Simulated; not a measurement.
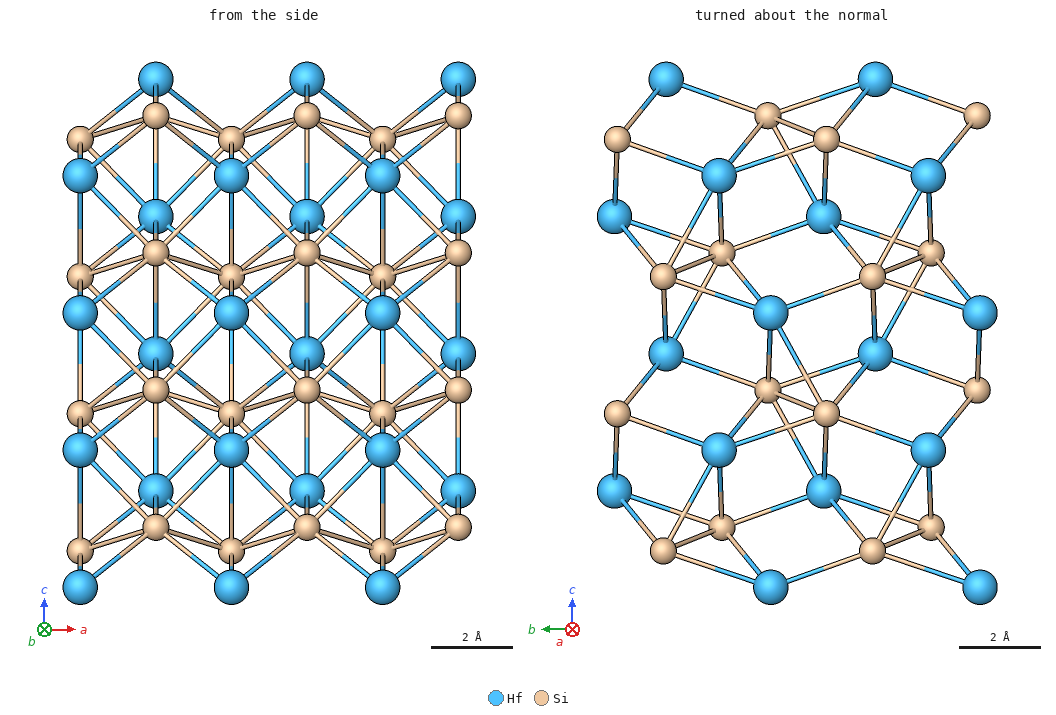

A ball-and-stick picture of a periodic slab, seen from the side and turned about the normal. The surface normal points up in side views; the vacuum is left out. 3×2 cells are drawn in the plane, with atoms at the edges repeated.

The cell holds 8 Hf, 8 Si.

> Which elements lie outermost on each side?

The top face ends in Hf, the bottom face in Hf. The two faces are alike.

> How far does the slab extend along the normal?

About 13 Å from the lowest to the highest atom.

The structure comes from a structure as deposited in the Crystallography Open Database. The crystal was then opened or pressed together across a cut. A calculation with the program used it as input.

At this level of theory the run's own cell isn't at rest (forces up to 1.2 eV/Å), so its distances can differ from those at equilibrium, the more so the softer the solid.

Time and hardware: the PBEsol single point behind this (16 atoms in its input) took 78 s of wall time on 2 threads of AMD EPYC 9R45 (Zen 5), with a peak memory of 2.3 GiB. The host was shared, so the time is rough. The program was a development build.
